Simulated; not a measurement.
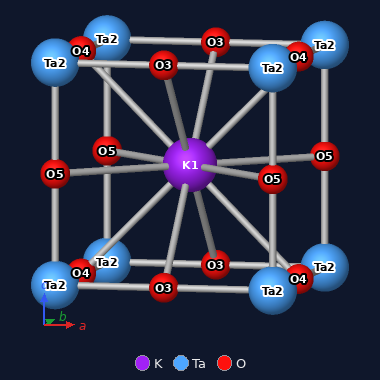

The system is KTaO₃ (Pm-3m, No. 221; 5 atoms in the cell); the picture shows the reference structure. 
- The energy is mapped over two homogeneous strains (x, y and z along the cube axes).
- The first coordinate is: normal strain along x; the second: normal strain along z.
- Nothing is relaxed (symmetry fixes all fractional coordinates).
- The grid has 5 × 5 points.
- Points are written as (first, second).
- All energies are given in meV/atom relative to the lowest grid point.
- Level of theory: DFT PBEsol, scalar-relativistic, plane waves, PAW. Settings: cutoff 520 eV, k-mesh 8×8×8, gaussian smearing 0.05 eV, no spin polarisation.

Its coordinates:

```xyz
5
Lattice="3.9854 0.0000 0.0000 0.0000 3.9854 0.0000 0.0000 0.0000 3.9854" Properties=species:S:1:pos:R:3 pbc="T T T"
K     1.9927    1.9927    1.9927
Ta    0.0000    0.0000    0.0000
O     1.9927    0.0000    0.0000
O     0.0000    1.9927    0.0000
O     0.0000    0.0000    1.9927
```

The input of one point:

```yaml
crystal:
  lattice:
    - [3.9853580911, 0.0, 0.0]
    - [0.0, 3.9853580911, 0.0]
    - [0.0, 0.0, 3.9853580911]
  atoms:
    - { symbol: K, position: [0.5, 0.5, 0.5] }
    - { symbol: Ta, position: [0.0, 0.0, 0.0] }
    - { symbol: O, position: [0.5, 0.0, 0.0] }
    - { symbol: O, position: [0.0, 0.5, 0.0] }
    - { symbol: O, position: [0.0, 0.0, 0.5] }
basis:
  ecutwfc: 520.0
kpoints:
  mp_grid: { grid: [8, 8, 8] }
hamiltonian:
  xc: pbesol
  pseudopotentials: { kind: paw }
scf:
  occupations: { method: gaussian, width: 0.05 }
output:
  forces: true
  stress: true
  eigenvalues: true
  write_density: true
  write_potential: true
  elf: true
  volumetric_format: npy
```

Range: normal strain along x from −15.0 to 15.0 %; normal strain along z from −11.0 to 11.0 %.

Predict the map.

Answer. The lowest grid point is at (0.0 %, 0.0 %). It is the only kind of minimum in the scanned range. The highest grid point, (−15.0 %, −11.0 %), lies 1197 meV/atom above the lowest. Round the minimum the valley is somewhat tilted: raising normal strain along x shifts the best value of normal strain along z downwards (coupling k₁₂/√(k₁₁k₂₂) about 0.2). The gap on the k-mesh is 2.1 eV at the lowest point and runs from 1.4 to 2.3 eV over the map.

| normal strain along z ↓, normal strain along x → | −15.0 | −7.5 | 0.0 | 7.5 | 15.0 |
| --- | --- | --- | --- | --- | --- |
| 11.0 | 765 | 236 | 149 | 266 | 464 |
| 5.5 | 704 | 152 | 45 | 143 | 326 |
| 0.0 | 715 | 133 | 0 | 78 | 243 |
| −5.5 | 850 | 230 | 66 | 120 | 267 |
| −11.0 | 1197 | 528 | 327 | 354 | 483 |

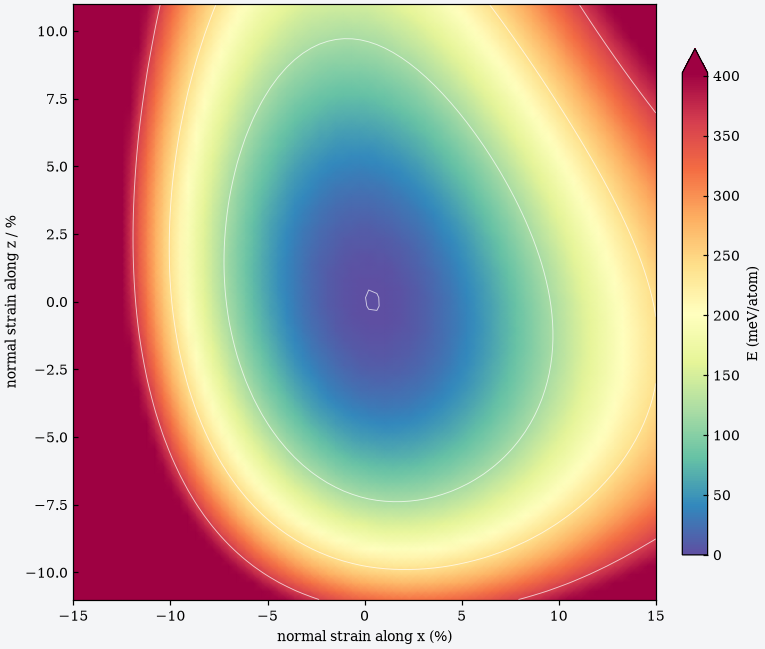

In the figure: a smooth colour map with a few white contour lines, one colour for all values above the top of the scale. Between grid points the surface is interpolated.

Each point was launched as `dft run input.yaml --threads 1 --pin off --max-ram 2048MiB --backend cpu --events-out ev --progress --plain --runs-dir out`. Time for the 25 points that were run: 9.8 min on 1 thread of Arm Neoverse N1 (shared host).
